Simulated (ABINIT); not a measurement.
SnO: single-point calculation

SnO (P4/nmm, 4 atoms in the cell), computed with Kohn-Sham DFT of a periodic cell, PBEsol, PseudoDojo NC SR PBEsol v0.4.1 standard, no spin polarisation (ABINIT 10.8.3).

The structure derives from a Materials Project entry.

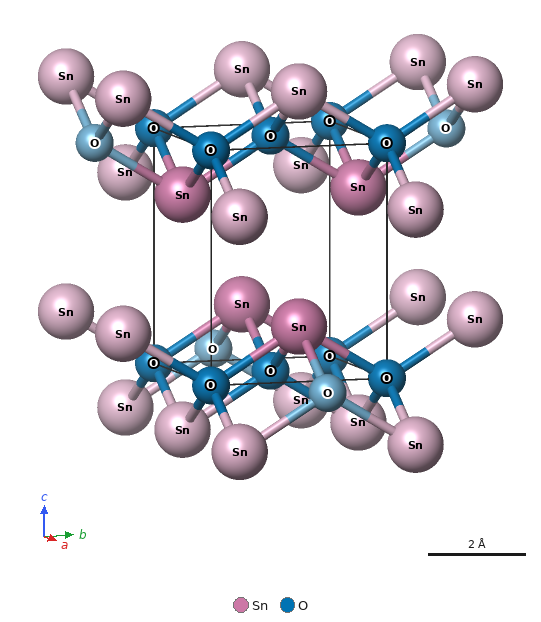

Fig. 1: The input geometry (ball-and-stick view of the cell of the calculation, seen slightly off an axis; neighbours outside the cell are drawn fainter). An atom can appear more than once, as a periodic image. Near neighbours in the periodic cell (some may lie outside the picture): Sn has 4 O at 2.23 Å; O has 4 Sn at 2.23 Å.

**Summary**

- outcome: converged
- space group (tolerance 0.01 Å): P4/nmm (129)
- electrons treated: 40
- free energy: −5177.1965 eV
- Fermi energy: 5.616 eV
- gap on the k-point mesh: 0.35 eV
- pressure: 0.01 GPa
- largest force (length of the vector): 0.159 eV/Å
- hardware: 1 thread of Intel Xeon @ 2.50GHz (Skylake/Cascade Lake), 32 GiB of memory available, shared host
- wall time: 5.3 min
- peak memory: 0.17 GiB

**The input**
```
pp_dirpath "./"
pseudos "Sn.upf, O.upf"

acell 3*1.0 Angstrom
rprim
     3.8136952200     0.0000000000     0.0000000000
     0.0000000000     3.8136952200     0.0000000000
     0.0000000000     0.0000000000     4.8869133000
ntypat 2
znucl 50 8
natom 4
typat 1 1 2 2
xred
     0.5000000000     0.0000000000     0.7646261400
     0.0000000000     0.5000000000     0.2353738600
     0.0000000000     0.0000000000     0.0000000000
     0.5000000000     0.5000000000     0.0000000000

ecut 42.0

kptopt 1
ngkpt 7 7 6
nshiftk 1
shiftk 0.0 0.0 0.0

ixc -116133

nband 24
occopt 3
tsmear 0.00183747

nstep 100
tolvrs 1.0e-10

iomode 3
prtwf 0
prtden 0
prteig 0
prtebands 0
enunit 1
```

Launched with:
```bash
abinit run.abi > log 2>&1
```

**The program's output**
```
.Version 10.8.3 of ABINIT
 Symmetries : space group P4/n m m (#129); Bravais tP (primitive tetrag.)
================================================================================
 Values of the parameters that define the memory need of the present run
     intxc =       0    ionmov =       0      iscf =       7    lmnmax =       6
     lnmax =       6     mgfft =      54  mpssoang =       3    mqgrid =    3001
     natom =       4  nloc_mem =       1    nspden =       1   nspinor =       1
    nsppol =       1      nsym =      16    n1xccc =    2501    ntypat =       2
    occopt =       3   xclevel =       2
       mpw =        6279          nfft =      109350          nkpt =          40
================================================================================
================================================================================

--------------------------------------------------------------------------------
------------- Echo of variables that govern the present computation ------------
--------------------------------------------------------------------------------
 -outvars: echo values of preprocessed input variables --------
            acell      1.8897261259E+00  1.8897261259E+00  1.8897261259E+00 Bohr
              amu      1.18710000E+02  1.59994000E+01
             ecut      4.20000000E+01 Hartree
           enunit           1
              ixc     -116133
         kptrlatt        7    0    0      0    7    0      0    0    6
          kptrlen      5.04478765E+01
            natom           4
            nband          24
            ngfft          45      45      54
             nkpt          40
            nstep         100
             nsym          16
           ntypat           2
           occopt           3
           prtden           0
        prtebands           0
           prteig           0
            prtwf           0
            rprim      3.8136952200E+00  0.0000000000E+00  0.0000000000E+00
                       0.0000000000E+00  3.8136952200E+00  0.0000000000E+00
                       0.0000000000E+00  0.0000000000E+00  4.8869133000E+00
          spgroup         129
           tolvrs      1.00000000E-10
           tsmear      1.83747000E-03 Hartree
            typat      1  1  2  2
           xangst      1.9068476100E+00  0.0000000000E+00  3.7366616531E+00
                       0.0000000000E+00  1.9068476100E+00  1.1502516469E+00
                       0.0000000000E+00  0.0000000000E+00  0.0000000000E+00
                       1.9068476100E+00  1.9068476100E+00  0.0000000000E+00
            xcart      3.6034197467E+00  0.0000000000E+00  7.0612671495E+00
                       0.0000000000E+00  3.6034197467E+00  2.1736605885E+00
                       0.0000000000E+00  0.0000000000E+00  0.0000000000E+00
                       3.6034197467E+00  3.6034197467E+00  0.0000000000E+00
             xred      5.0000000000E-01  0.0000000000E+00  7.6462614000E-01
                       0.0000000000E+00  5.0000000000E-01  2.3537386000E-01
                       0.0000000000E+00  0.0000000000E+00  0.0000000000E+00
                       5.0000000000E-01  5.0000000000E-01  0.0000000000E+00
            znucl       50.00000    8.00000

================================================================================

 chkinp: Checking input parameters for consistency.

================================================================================
== DATASET  1 ==================================================================

--- !DatasetInfo
iteration_state: {dtset: 1, }
dimensions: {natom: 4, nkpt: 40, mband: 24, nsppol: 1, nspinor: 1, nspden: 1, mpw: 6279, }
cutoff_energies: {ecut:  42.0, pawecutdg:  -1.0, }
electrons: {nelect:   4.00000000E+01, charge:   0.00000000E+00, occopt:   3.00000000E+00, tsmear:   1.83747000E-03, }
meta: {optdriver: 0, ionmov: 0, optcell: 0, iscf: 7, paral_kgb: 0, }
...

 Real(R)+Recip(G) space primitive vectors, cartesian coordinates (Bohr,Bohr^-1):
 R(1)=  7.2068395  0.0000000  0.0000000  G(1)=  0.1387571  0.0000000  0.0000000
 R(2)=  0.0000000  7.2068395  0.0000000  G(2)=  0.0000000  0.1387571  0.0000000
 R(3)=  0.0000000  0.0000000  9.2349277  G(3)=  0.0000000  0.0000000  0.1082846
 Unit cell volume ucvol=  4.7964862E+02 bohr^3
 Angles (23,13,12)=  9.00000000E+01  9.00000000E+01  9.00000000E+01 degrees

 getcut: wavevector=  0.0000  0.0000  0.0000  ngfft=  45  45  54
         ecut(hartree)=     42.000   => boxcut(ratio)=   2.00434

--- Pseudopotential description ------------------------------------------------
- pspini: atom type   1  psp file is ./Sn.upf
12 -116133 2 -1 1628                          pspcod,pspxc,lmax,lloc,mmax
     nproj     2     2     2

- pspini: atom type   2  psp file is ./O.upf
12 -116133 2 -1 936                           pspcod,pspxc,lmax,lloc,mmax
     nproj     2     2     1

   3.09399674E+03                                ecore*ucvol(ha*bohr**3)
--------------------------------------------------------------------------------

================================================================================

--- !BeginCycle
iteration_state: {dtset: 1, }
solver: {iscf: 7, nstep: 100, nline: 4, wfoptalg: 0, }
tolerances: {tolvrs: 1.00E-10, }
...

     iter   Etot(hartree)      deltaE(h)  residm     vres2
 ETOT  1  -189.48619326493    -1.895E+02 3.151E-01 1.493E+03
 ETOT  2  -189.68230114502    -1.961E-01 1.287E-01 2.704E+03
 ETOT  3  -190.24461482214    -5.623E-01 6.705E-03 1.088E+02
 ETOT  4  -190.25217181001    -7.557E-03 6.807E-03 6.390E+01
 ETOT  5  -190.25535844859    -3.187E-03 1.805E-03 1.960E+01
 ETOT  6  -190.25841106194    -3.053E-03 8.700E-04 1.289E-01
 ETOT  7  -190.25846004649    -4.898E-05 3.087E-04 2.446E-03
 ETOT  8  -190.25845939412     6.524E-07 3.202E-04 5.014E-03
 ETOT  9  -190.25846063153    -1.237E-06 2.933E-04 2.642E-04
 ETOT 10  -190.25846066487    -3.334E-08 5.283E-04 1.602E-06
 ETOT 11  -190.25846066529    -4.204E-10 3.239E-04 3.385E-08
 ETOT 12  -190.25846066529    -5.173E-12 4.613E-04 5.047E-09
 ETOT 13  -190.25846066529     3.581E-12 2.085E-04 7.990E-12

 At SCF step   13       vres2   =  7.99E-12 < tolvrs=  1.00E-10 =>converged.

 Cartesian components of stress tensor (hartree/bohr^3)
  sigma(1 1)= -5.23375297E-06  sigma(3 2)=  0.00000000E+00
  sigma(2 2)= -5.23375297E-06  sigma(3 1)=  0.00000000E+00
  sigma(3 3)=  9.57901819E-06  sigma(2 1)=  0.00000000E+00

--- !ResultsGS
iteration_state: {dtset: 1, }
comment   : Summary of ground state results
lattice_vectors:
- [  7.2068395,   0.0000000,   0.0000000, ]
- [  0.0000000,   7.2068395,   0.0000000, ]
- [  0.0000000,   0.0000000,   9.2349277, ]
lattice_lengths: [   7.20684,    7.20684,    9.23493, ]
lattice_angles: [ 90.000,  90.000,  90.000, ] # degrees, (23, 13, 12)
lattice_volume:   4.7964862E+02
convergence: {deltae:  3.581E-12, res2:  7.990E-12, residm:  2.085E-04, diffor: null, }
etotal    :  -1.90258461E+02
entropy   :   0.00000000E+00
fermie    :   2.06371171E-01
cartesian_stress_tensor: # hartree/bohr^3
- [ -5.23375297E-06,   0.00000000E+00,   0.00000000E+00, ]
- [  0.00000000E+00,  -5.23375297E-06,   0.00000000E+00, ]
- [  0.00000000E+00,   0.00000000E+00,   9.57901819E-06, ]
pressure_GPa:   8.7134E-03
xred      :
- [  5.0000E-01,   0.0000E+00,   7.6463E-01, Sn]
- [  0.0000E+00,   5.0000E-01,   2.3537E-01, Sn]
- [  0.0000E+00,   0.0000E+00,   0.0000E+00,  O]
- [  5.0000E-01,   5.0000E-01,   0.0000E+00,  O]
cartesian_forces: # hartree/bohr
- [ -0.00000000E+00,   1.09460035E-31,  -3.08588672E-03, ]
- [ -0.00000000E+00,   1.09460035E-31,   3.08588672E-03, ]
- [ -0.00000000E+00,  -3.28380106E-31,  -0.00000000E+00, ]
- [ -0.00000000E+00,   1.09460035E-31,  -0.00000000E+00, ]
force_length_stats: {min:   1.09460035E-31, max:   3.08588672E-03, mean:   1.54294336E-03, }
...

 Integrated electronic density in atomic spheres:
 ------------------------------------------------
 Atom  Sphere_radius  Integrated_density
    1        2.00000         10.50424481
    2        2.00000         10.50424481
    3        2.00000          6.18604003
    4        2.00000          6.17476886
================================================================================

 ----iterations are completed or convergence reached----

 Mean square residual over all n,k,spin=   40.452E-08; max=  20.846E-05
 reduced coordinates (array xred) for    4 atoms
       0.500000000000      0.000000000000      0.764626140000
       0.000000000000      0.500000000000      0.235373860000
       0.000000000000      0.000000000000      0.000000000000
       0.500000000000      0.500000000000      0.000000000000
 rms dE/dt=  1.1634E-02; max dE/dt=  2.8498E-02; dE/dt below (all hartree)
    1       0.000000000000      0.000000000000      0.028497940882
    2       0.000000000000      0.000000000000     -0.028497940882
    3       0.000000000000      0.000000000000      0.000000000000
    4       0.000000000000      0.000000000000      0.000000000000

 cartesian coordinates (angstrom) at end:
    1      1.90684761000000     0.00000000000000     3.73666165309366
    2      0.00000000000000     1.90684761000000     1.15025164690634
    3      0.00000000000000     0.00000000000000     0.00000000000000
    4      1.90684761000000     1.90684761000000     0.00000000000000

 cartesian forces (hartree/bohr) at end:
    1     -0.00000000000000     0.00000000000000    -0.00308588672161
    2     -0.00000000000000     0.00000000000000     0.00308588672161
    3     -0.00000000000000    -0.00000000000000    -0.00000000000000
    4     -0.00000000000000     0.00000000000000    -0.00000000000000
 frms,max,avg= 1.2598080E-03 3.0858867E-03   0.000E+00  0.000E+00  0.000E+00 h/b

 cartesian forces (eV/Angstrom) at end:
    1     -0.00000000000000     0.00000000000000    -0.15868267533076
    2     -0.00000000000000     0.00000000000000     0.15868267533076
    3     -0.00000000000000    -0.00000000000000    -0.00000000000000
    4     -0.00000000000000     0.00000000000000    -0.00000000000000
 frms,max,avg= 6.4781931E-02 1.5868268E-01   0.000E+00  0.000E+00  0.000E+00 e/A
 length scales=  1.889726125908  1.889726125908  1.889726125908 bohr
              =  1.000000000000  1.000000000000  1.000000000000 angstroms
 Fermi (or HOMO) energy (eV) =   5.61565   Average Vxc (eV)= -10.60662
 Eigenvalues (   eV  ) for nkpt=  40  k points:
 kpt#   1, nband= 24, wtk=  0.00340, kpt=  0.0000  0.0000  0.0000 (reduced coord)
 -16.44853  -16.03007  -16.03007  -16.01642  -15.97968  -15.97325  -15.92783  -15.91849
 -15.90357  -15.90357  -14.63228  -11.93207   -2.23974   -1.15515   -0.80150   -0.80150
   2.00510    2.30829    2.30829    5.43678    7.45038    9.64689   10.16114   10.16114
 prteigrs : prtvol=0 or 1, do not print more k-points.

--- !EnergyTerms
iteration_state     : {dtset: 1, }
comment             : Components of total free energy in Hartree
kinetic             :  1.16224364446668E+02
hartree             :  4.88220904117988E+01
xc                  : -5.19120091794983E+01
Ewald energy        : -1.17059765118233E+02
psp_core            :  6.45054859282134E+00
local_psp           : -1.43030966918080E+02
non_local_psp       : -4.97527081936083E+01
internal            : -1.90258445958132E+02
'-kT*entropy'       : -1.47071597733114E-05
total_energy        : -1.90258460665291E+02
total_energy_eV     : -5.17719645972903E+03
band_energy         : -1.33224870436144E+01
...

 Cartesian components of stress tensor (hartree/bohr^3)
  sigma(1 1)= -5.23375297E-06  sigma(3 2)=  0.00000000E+00
  sigma(2 2)= -5.23375297E-06  sigma(3 1)=  0.00000000E+00
  sigma(3 3)=  9.57901819E-06  sigma(2 1)=  0.00000000E+00

-Cartesian components of stress tensor (GPa)         [Pressure=  8.7134E-03 GPa]
- sigma(1 1)= -1.53982329E-01  sigma(3 2)=  0.00000000E+00
- sigma(2 2)= -1.53982329E-01  sigma(3 1)=  0.00000000E+00
- sigma(3 3)=  2.81824445E-01  sigma(2 1)=  0.00000000E+00

== END DATASET(S) ==============================================================
================================================================================

 -outvars: echo values of variables after computation  --------
            acell      1.8897261259E+00  1.8897261259E+00  1.8897261259E+00 Bohr
           etotal     -1.9025846067E+02
            fcart     -0.0000000000E+00  1.0946003528E-31 -3.0858867216E-03
                      -0.0000000000E+00  1.0946003528E-31  3.0858867216E-03
                      -0.0000000000E+00 -3.2838010584E-31 -0.0000000000E+00
                      -0.0000000000E+00  1.0946003528E-31 -0.0000000000E+00
            rprim      3.8136952200E+00  0.0000000000E+00  0.0000000000E+00
                       0.0000000000E+00  3.8136952200E+00  0.0000000000E+00
                       0.0000000000E+00  0.0000000000E+00  4.8869133000E+00
           strten     -5.2337529697E-06 -5.2337529697E-06  9.5790181947E-06
                       0.0000000000E+00  0.0000000000E+00  0.0000000000E+00
           xangst      1.9068476100E+00  0.0000000000E+00  3.7366616531E+00
                       0.0000000000E+00  1.9068476100E+00  1.1502516469E+00
                       0.0000000000E+00  0.0000000000E+00  0.0000000000E+00
                       1.9068476100E+00  1.9068476100E+00  0.0000000000E+00
             xred      5.0000000000E-01  0.0000000000E+00  7.6462614000E-01
                       0.0000000000E+00  5.0000000000E-01  2.3537386000E-01
                       0.0000000000E+00  0.0000000000E+00  0.0000000000E+00
                       5.0000000000E-01  5.0000000000E-01  0.0000000000E+00
 Calculation completed.
```

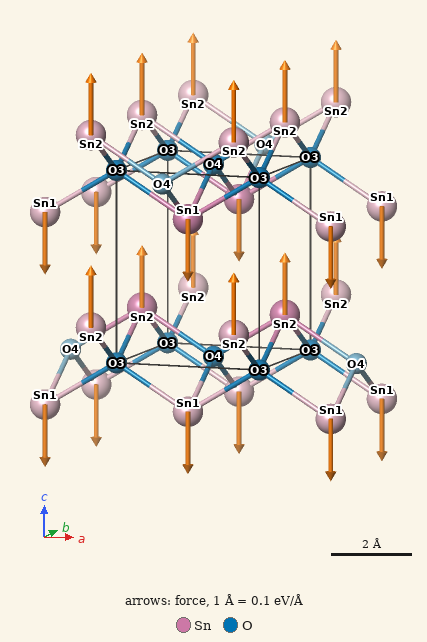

Fig. 2: Forces on the atoms as orange arrows (ball-and-stick view of the cell of the calculation, seen slightly off an axis; neighbours outside the cell are drawn fainter; atoms are numbered from 1 in the order of the input). The largest act on Sn1, Sn2 (0.16 eV/Å). The geometry is not a stationary point of this energy.
